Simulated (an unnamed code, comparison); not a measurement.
System: Mo₃Sb₇ (cubic Ir3Ge7-type), space group Im-3m (No. 229).

Calculation (unnamed code): density functional and related methods for the ideal system with static nuclei, beside a published experiment.

The measurement: powder X-ray diffraction; polycrystalline, sintered from Mo and Sb powders.

Settings: LDA: 420 eV, k mesh 6×6×6, own relaxed cell; PBE: 420 eV, k mesh 6×6×6, own relaxed cell; PBE+D3(BJ): 420 eV, k mesh 6×6×6, own relaxed cell; PBEsol: 420 eV, k mesh 6×6×6, own relaxed cell; r2SCAN: 500 eV, k mesh 6×6×6, own relaxed cell.

Predict the volume of the conventional cell by several levels of theory beside the measured value. The cases: LDA; PBE; PBE+D3(BJ); PBEsol; r2SCAN.

The measured value is 871.34 Å³. About equally near: PBEsol; PBE+D3(BJ). From nearest to farthest: PBEsol 868.0 (−0.4 %); PBE+D3(BJ) 867.4 (−0.5 %); LDA 852.4 (−2.2 %); r2SCAN 890.5 (+2.2 %); PBE 902.6 (+3.6 %) (values in Å³). The measurement lies within the span of the levels: LDA falls short and PBE overshoots, the usual pattern of over- and underbinding.

```csv
source,cell volume (Å³)
LDA,852.4
PBE,902.6
PBE+D3(BJ),867.4
PBEsol,868.0
r2SCAN,890.5
measured,871.3
```

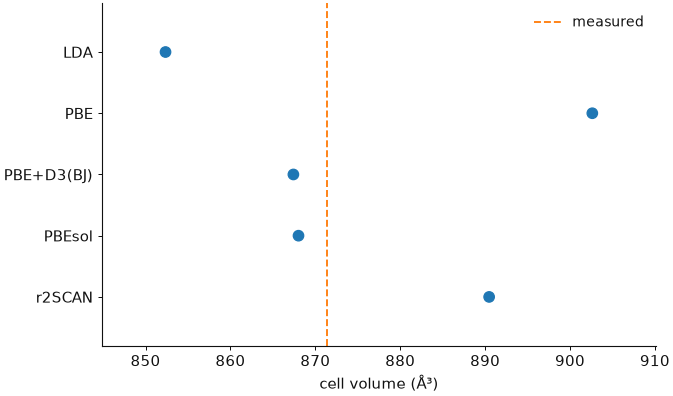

Note: about the measurement: derived from the refined lattice parameter; measurement temperature not stated; about the measurement and the calculation: same conventional cubic cell volume of the same phase, derived from the refined lattice parameter.

Notes kept with the whole set of runs made for this paper; some concern runs or levels that aren't shown here:
- Cells, moduli and phonons were computed without spin-orbit coupling.
- The levels differ in their occupations: smearing of 0.1 eV for LDA, PBE+D3(BJ), PBEsol, r2SCAN; smearing of 0.15 eV for PBE.

Wall-clock times with 20 atoms in the input, where recorded: PBE cell relaxation, 44 s; LDA cell relaxation, 2.8 min; PBEsol cell relaxation, 3.3 min; PBE+D3(BJ) cell relaxation, 3.5 min; r2SCAN cell relaxation, 5.1 min. They ran on 8 threads of Intel Xeon 6975P-C (Granite Rapids) or Intel Xeon at 2.5 GHz (Skylake/Cascade Lake). The times give a sense of scale, and aren't a controlled comparison. The hosts were shared with other jobs. The unnamed code was a development build.
